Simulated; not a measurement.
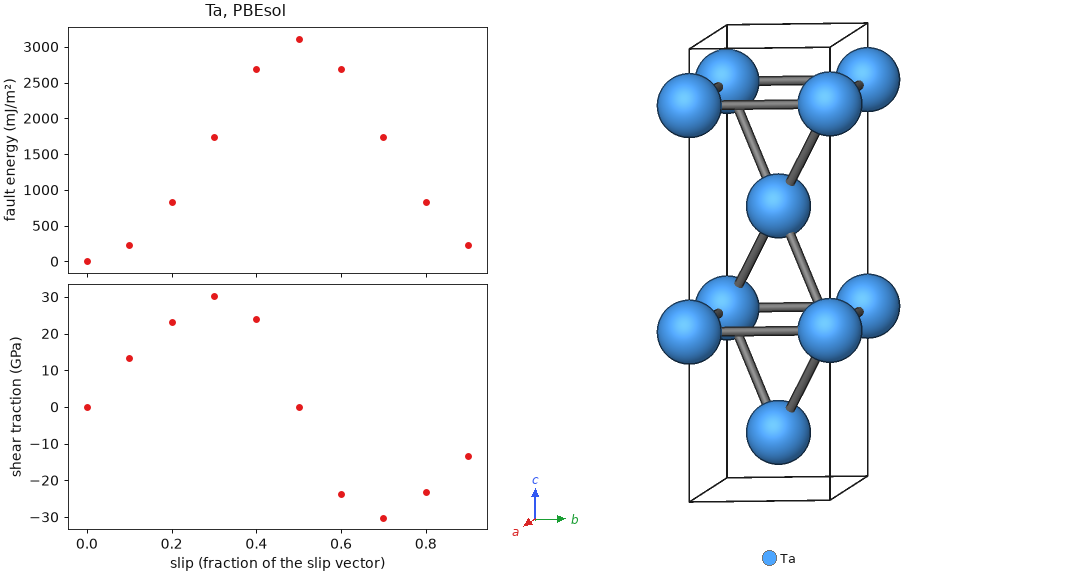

The figure shows the fault energy and shear traction against slip for Ta, space group Im-3m (No. 229). The cell is drawn beside the plot.

Starting cell:
```
CELL_PARAMETERS angstrom
-1.65128 1.65128 -1.65128
-1.65128 -1.65128 1.65128
0.00000 6.60512 6.60512
ATOMIC_POSITIONS crystal
Ta 0.00000 0.00000 0.87500
Ta 0.50000 0.50000 0.12500
Ta 0.00000 0.00000 0.37500
Ta 0.50000 0.50000 0.62500
```

Calculation: rigid slide of a crystal across a plane by tilting cell vector c, one fault a cell, unrelaxed, by plane-wave density functional theory with PAW datasets, free energies less that of the undisturbed cell; scalar-relativistic. Level: PBEsol, no spin polarisation.

```
          setting                                       value
      wave cutoff                                      420 eV
           k mesh                                     17×17×5
      occupations                                    Gaussian
   smearing width                                     0.15 eV
          k shift                      (0, 0, 0) (mesh steps)
            start                                    as given
height of the cut               0 (fraction of cell vector c)
      slip vector  (1, 1) (multiples of cell vectors a and b)
```

The points at slip 0.6, 0.7, 0.8 and 0.9 follow from computed ones by symmetry.

How high is the barrier to slip, and is there a metastable fault?

Answer. The highest fault energy among the points, a lower bound to the barrier to rigid slip along this vector, is 3110 mJ/m² at slip 0.5; no local minimum, hence no metastable fault, shows among the points.

Read off the course of the shear traction.

Answer. It goes from 0.00 GPa at slip 0.0 to −13.31 GPa at 0.9, not monotonically, with a high of 30.36 GPa at 0.3 and a low of −30.36 GPa at 0.7.

What does the calculation give for the spacing at cut?

Answer. 2.34 Å.

Note: atoms far too close at some points of the scan; reference crystal is not relaxed.

Timing: 6 of the runs behind this (PBEsol single point; inputs of 4 atoms) took 18 to 28 s of wall time each (median 23 s), on 2 threads of Intel Xeon Platinum 8259CL (Skylake/Cascade Lake). Launch command: `dft run input.yaml --threads 2 --pin off --max-ram 5120MiB --backend cpu --events-out ev --progress --plain --runs-dir out`. The hosts were shared, so the times are rough. The program was a development build.
